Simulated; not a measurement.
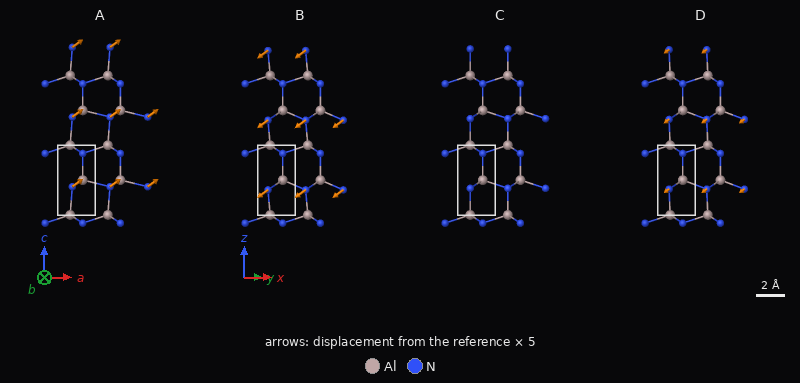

A scan of a crystal of AlN (P6_3mc): an N atom (one in each cell of 4 atoms) is moved along Cartesian [1 1 1], all else fixed. A ball-and-stick model of the cell of the calculation, repeated 2 × 2 × 2 with one cell outlined, seen along the b axis. Orange arrows: displacements from the reference.

Method: DFT PBE, scalar-relativistic, plane waves, PAW. Settings: plane-wave cutoff 420 eV; k-point mesh 12 × 12 × 6; occupations gaussian; smearing width 0.05 eV; no spin polarisation. Energies (free energies at the smearing named) are counted from the relaxed crystal.

> Order these geometries by energy, lowest first.

Lowest first: C (the displacement 0.00 Å, 0 meV/cell), D (the displacement −0.10 Å, 80 meV/cell), B (the displacement −0.20 Å, 315 meV/cell), A (the displacement 0.20 Å, 329 meV/cell). Over the whole scan: of the computed points the lowest is at the displacement 0.00 Å, 0 meV/cell. The end points stand at 315 meV/cell (−0.20 Å) and 329 meV/cell (0.20 Å). A fit over the points gives a curvature at zero of about 16 eV/Å². The well is nearly symmetric. At the highest point the shortest interatomic distance is 1.76 Å, against 1.90 Å in the reference. The distortion takes the space group from P6_3mc to P1.

Time and hardware: 10 of the runs behind this (PBE single point; inputs of 4 atoms) took 5.7 to 22 s of wall time each (median 21 s), on one thread of Arm Neoverse V1. Launch command: `dft run input.yaml --threads 1 --pin off --max-ram 2560MiB --backend cpu --events-out ev --progress --plain --runs-dir out`. The hosts were shared with other jobs. The program was a development build.
